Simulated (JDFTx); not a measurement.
**A series of single points on CaC2**

System: CaC2 (I4/mmm, 3 atoms in the cell).
Method: Kohn-Sham DFT of a periodic cell, PBEsol, PseudoDojo-SR-PBEsol-0.4.1-standard, no spin polarisation (JDFTx 1.7.0 (patched build)).

The 7 runs differ only in the geometry, by an even scaling of the cell at fixed fractional positions. The structure derives from a Materials Project entry.

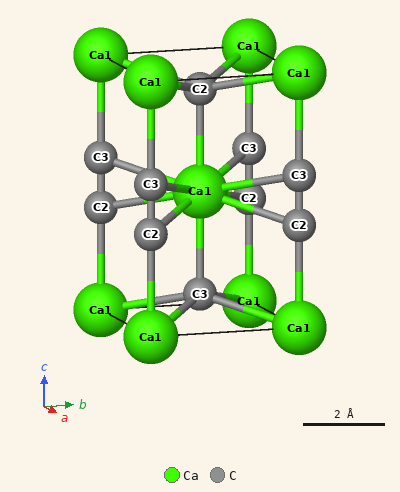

Figure 1. The structure of run 4 (ball-and-stick view of the cell 2 times as large as that of the calculation, set on its symmetry axes, seen slightly off an axis; atoms are numbered from 1 in the order of the input). An atom can appear more than once, as a periodic image.

## Input of run 4
```
lattice \
   -3.6552945961     3.6552945961     3.6552945961 \
    3.6552945961    -3.6552945961     3.6552945961 \
    6.0511132689     6.0511132689    -6.0511132689
coords-type Lattice
ion Ca     0.0000000000     0.0000000000     0.0000000000 1
ion C      0.4021072800     0.4021072800     0.0000000000 1
ion C      0.5978927200     0.5978927200     0.0000000000 1

ion-species pseudo/Ca.upf
ion-species pseudo/C.upf
elec-cutoff 41 328
elec-ex-corr gga-PBEsol
kpoint-folding 10 10 10
elec-smearing Fermi 0.0018374661
elec-n-bands 15
electronic-SCF nIterations 100 energyDiffThreshold 1e-09
electronic-minimize nIterations 30 energyDiffThreshold 1e-7
forces-output-coords Cartesian

dump-name run.$VAR
dump End Ecomponents EigStats BandEigs Kpoints Forces Stress ElecDensity Dtot KEdensity
```

Command:
```bash
jdftx -c 1 -i CaC2.in -o CaC2.out
```

Run 3 differs from it as follows:
```diff
-   -3.6552945961     3.6552945961     3.6552945961 \
-    3.6552945961    -3.6552945961     3.6552945961 \
-    6.0511132689     6.0511132689    -6.0511132689
+   -3.6307616783     3.6307616783     3.6307616783 \
+    3.6307616783    -3.6307616783     3.6307616783 \
+    6.0105005468     6.0105005468    -6.0105005468
```

## Results, with one run withheld

```tsv
run	volume per atom (Å³)	free energy per atom, from the lowest run given (meV)	pressure (GPa)	gap on the mesh (eV)
1	15.016	11.48	5.24	1.07
2	15.335	3.30	2.88	1.12
3	15.655	?	?	?
4	15.974	0.00	−1.20	1.21
5	16.294	4.07	−2.97	1.24
6	16.613	11.50	−4.57	1.28
7	16.933	21.97	−6.02	1.31
```

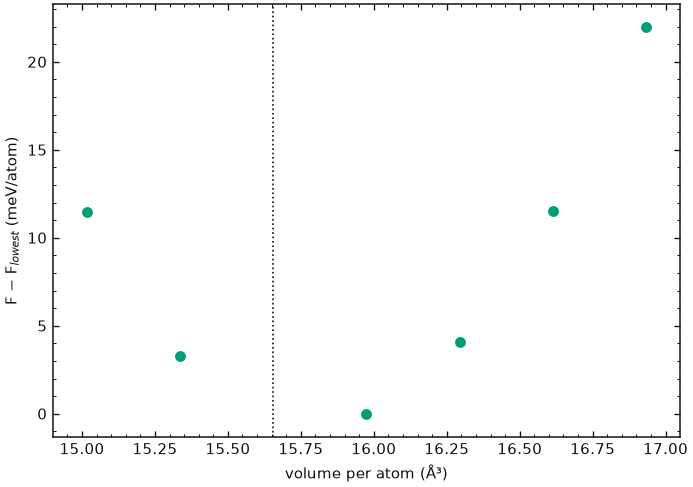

Figure 2. Free energy per atom of the runs given; the dotted line marks run 3.

What should run 3 give?

A cubic polynomial in V^(−2/3) (the Birch–Murnaghan form), fitted to the 6 runs given, misses them by at most 0.01 meV per atom. With x = V^(−2/3) − 0.15747 Å⁻², it reads F = 0.21721 − 1252.6 x + 4.2618e+05 x² − 1.6202e+05 x³ (meV per atom). At run 3 it gives −0.39 meV per atom, and the run itself gives −0.38. The slope of the fit gives a pressure −dF/dV of 0.79 GPa there, and the run prints 0.74 GPa. The two needn't agree exactly: the fit is approximate, and the printed stress carries an error of its own. The fit has its minimum at 15.781 Å³ per atom, where V d²F/dV² gives 97 GPa. Cell shape and fractional positions are held, so this is the stiffness under even scaling; the relaxed bulk modulus wasn't computed. The gap on the mesh goes, without turning, from 1.07 eV in run 1 to 1.31 eV in run 7; run 3 has 1.16 eV. These are gaps of this functional on this mesh, which can miss the band edges; they aren't the measured gap.

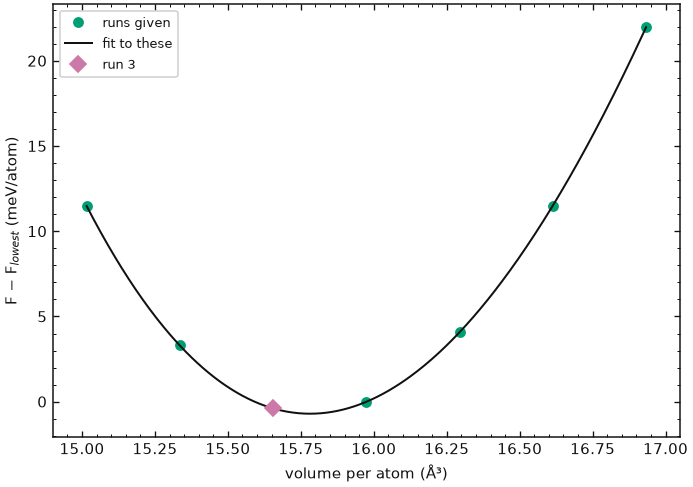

Figure 3. The fit and the withheld run.

## Some lines of the output (run 3)
```
[...]
elec-smearing Fermi 0.00183747
unit cell volume = 316.932
     Etot =      -48.2908100916067582
        F =      -48.2908100960496611
	HOMO-LUMO gap: +0.042710
	Optical gap  : +0.082476 at state 5 ( [ +0.000000 +0.000000 +0.500000 ] spin 0 )
```

Run times: 7 timed runs behind this (PBEsol equation of state; inputs of 3 atoms) took 9.6 to 12 min of wall time each (median 10 min), on one thread of Arm Neoverse V1. The hosts were shared, so the times are rough.
